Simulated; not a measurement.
System: Pt₂W (space group Immm).

Calculation: plane-wave DFT, no spin polarisation; energies at scaled volumes of the given cell, shape and fractions fixed, counted from the fit's minimum, third-order Birch-Murnaghan fit. All runs: no spin polarisation.

k mesh 12×12×12; occupations Fermi–Dirac; smearing width 0.05 eV; potentials built-in PAW.

Settings that differ: r2SCAN: density cutoff 2000 eV, wave cutoff 500 eV; LDA: density cutoff 1680 eV, wave cutoff 420 eV.

Describe the result: the pressure against volume, with one curve for each functional. The cases: r2SCAN; LDA.

The fitted equilibrium volumes, smallest first, are LDA 14.712, r2SCAN 15.166 Å³/atom. The fitted bulk moduli, smallest first, are r2SCAN 315.6, LDA 341.3 GPa. For r2SCAN, the pressure falls from 21.32 GPa at volume 14.30 Å³/atom to −16.71 GPa at 16.13 Å³/atom, and changes sign near 15.17 Å³/atom. For LDA, the pressure falls from 10.26 GPa at volume 14.30 Å³/atom to −25.02 GPa at 16.13 Å³/atom, and changes sign near 14.72 Å³/atom.

r2SCAN:
```csv
volume (Å³/atom),pressure (GPa)
14.30,21.32
14.61,12.96
14.91,5.53
15.22,-1.06
15.52,-6.92
15.83,-12.11
16.13,-16.71
```

LDA:
```csv
volume (Å³/atom),pressure (GPa)
14.30,10.26
14.61,2.44
14.91,-4.48
15.22,-10.61
15.52,-16.02
15.83,-20.80
16.13,-25.02
```

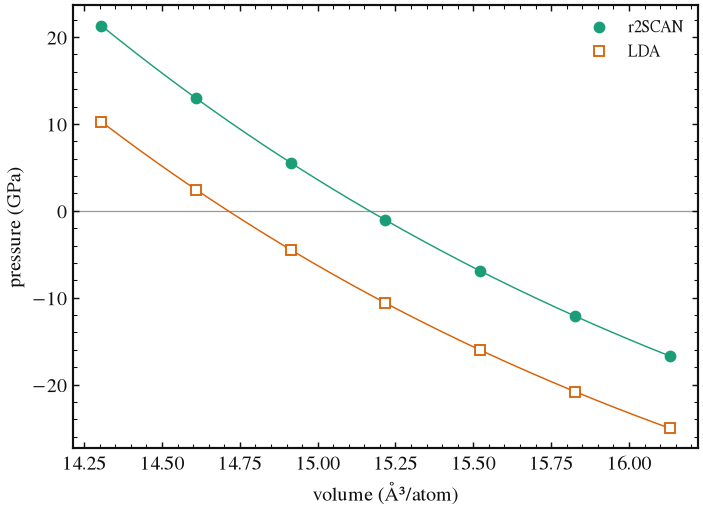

Keep in mind: spin-orbit coupling left out, heavy elements; the atomic fractions, and in a volume scan the shape, are frozen while scaling, which makes layered, chain and framework solids too stiff.

Wall time of the runs with 3 atoms in the input: LDA single point (7 runs), 12 to 22 s each; r2SCAN single point (7 runs), 35 to 57 s each; LDA equation of state, 1.8 min; r2SCAN equation of state, 4.6 min. They ran on 2 threads of Arm Neoverse N1. This isn't a like-for-like benchmark. The hosts were shared with other jobs. The program was a development build.
